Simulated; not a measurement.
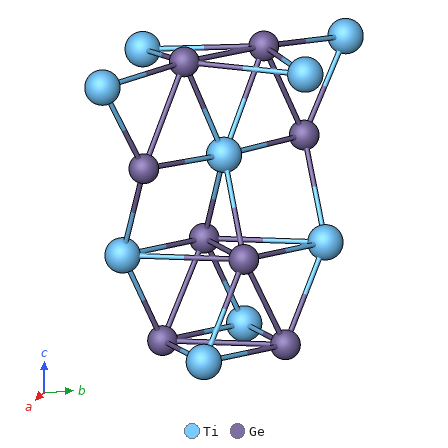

System: Li on a slab of content TiGe₂. The picture shows the clean slab (repeated in the plane, vacuum cut away).

Starting cell:
```yaml
crystal:
  lattice:
    - [4.98600, 0.00000, 0.00000]
    - [-2.49300, 4.25500, 0.00000]
    - [0.00000, 0.00000, 23.55280]
  atoms:
    - { symbol: Ti, position: [0.00000, 0.50000, 0.36089] }
    - { symbol: Ge, position: [0.66813, 0.83626, 0.36089] }
    - { symbol: Ge, position: [0.33187, 0.16374, 0.36089] }
    - { symbol: Ti, position: [0.50000, 0.00000, 0.45363] }
    - { symbol: Ge, position: [0.83187, 0.66374, 0.45363] }
    - { symbol: Ge, position: [0.16813, 0.33626, 0.45363] }
    - { symbol: Ti, position: [0.50000, 0.50000, 0.54646] }
    - { symbol: Ge, position: [0.17433, 0.83050, 0.54939] }
    - { symbol: Ge, position: [0.82567, 0.16950, 0.54939] }
    - { symbol: Ti, position: [0.00000, 0.00000, 0.63834] }
    - { symbol: Ge, position: [0.34900, 0.66619, 0.64618] }
    - { symbol: Ge, position: [0.65100, 0.33381, 0.64618] }
```

Method: adsorption at several starting sites on a slab cut from the named crystal, one adsorbate a surface cell, the lower planes held, the adsorption energy counts from the clean slab and the free, spin-polarised adsorbate, negative where bound, plane waves with PAW datasets, Γ-centred k mesh. Level: PBE with D3(BJ), no spin polarisation.

crystal formula TiGe2; crystal space group number 70; Miller index h 0; Miller index k 1; Miller index l 0; top plane TiGe2; bottom plane TiGe2; planes 4; surface cell (1, 1); slab thickness as cut 6.55 Å; vacuum 17 Å; surface area 21.21 Å²; wave cutoff 420 eV; k mesh 7×7×1; occupations Gaussian; smearing width 0.1 eV; boundary dipole corrected; adsorbate Li.

Sites are named by a rule of distances and placed in fractions of the cell vectors a and b; the slab's top layers relax too; key: 1 = top site at (0.35, 0.67); 2 = hollow site at (0.00, 0.33).

Predict the adsorption energy of each starting site.

The adsorbate slid sideways from no. 1 (by 1.4 Å) and no. 2 (by 0.8 Å). Among these starts the lowest is no. 2, at −2.054 eV; no. 1 is 0.039 eV higher.

| starting site | adsorption energy (eV) | height over highest slab atom (Å) | lateral move (Å) | dipole change (e Å) |
| --- | --- | --- | --- | --- |
| no. 1 | −2.015 | 1.996 | 1.42 | 0.215 |
| no. 2 | −2.054 | 1.890 | 0.79 | 0.222 |

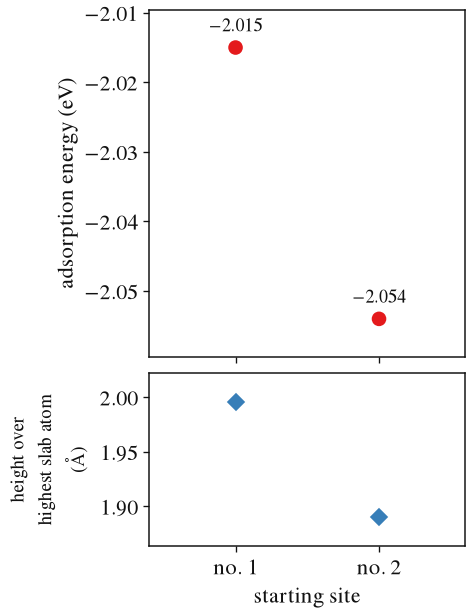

Keep in mind: xc potential rough in thin density.

Run times: 3 timed runs behind this (PBE+D3(BJ) relaxation; inputs of 12 to 13 atoms) took 4.4 to 16 min of wall time each, on 2 threads of Intel Xeon Platinum 8488C (Sapphire Rapids). Launch command: `dft run input.yaml --threads 2 --pin off --max-ram 5120MiB --backend cpu --events-out ev --progress --plain --runs-dir out`. The hosts were shared with other jobs. The program was a development build.
